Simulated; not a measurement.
Given this structure:

```
Cu O
1.0
     1.92030   -1.91844    0.04072
     1.92030    1.91844    0.04072
    -0.10924    0.00000    4.97911
Cu O
2 2
Direct
  0.50000 0.00000 0.50000
  0.00000 0.50000 0.00000
  0.50023 0.49977 0.25000
  0.49977 0.50023 0.75000
```

> Before looking at a picture, describe the arrangement of atoms.

The stoichiometry is CuO. Within 0.01 Å the space group is P4_2/mmc (No. 131), primitive tetragonal. The cell comprises 2 formula units: 2 Cu, 2 O. The neighbours of Cu are four O in a distorted square planar arrangement at 1.84 Å. Around each O lie four Cu in a distorted tetrahedral arrangement at 1.84 Å. Some metal-metal contacts may not be counted. The bonds build a three-dimensional framework.

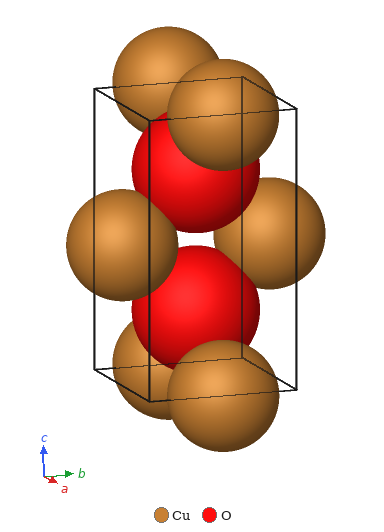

Space-filling representation of a periodic structure, projected slightly off an axis. Atoms at the boundary of the unit cell (the box) are drawn once for each face, edge or corner they touch.

The initial geometry was a structure listed in the Materials Project. Earlier steps of the study may have refined or changed the cell and positions. It was set up as input for a calculation with the program.

The run behind this (4 atoms in its input) was stopped at its time limit after 8.2 min of wall time on one thread of AMD EPYC 7R43 (Zen 3), with a peak memory of 0.77 GiB. The command was `dft run input.yaml --threads 1 --pin off --max-ram 2560MiB --backend cpu --events-out ev --progress --plain --runs-dir out`. The host was shared, so the time is rough. The program was a development build.
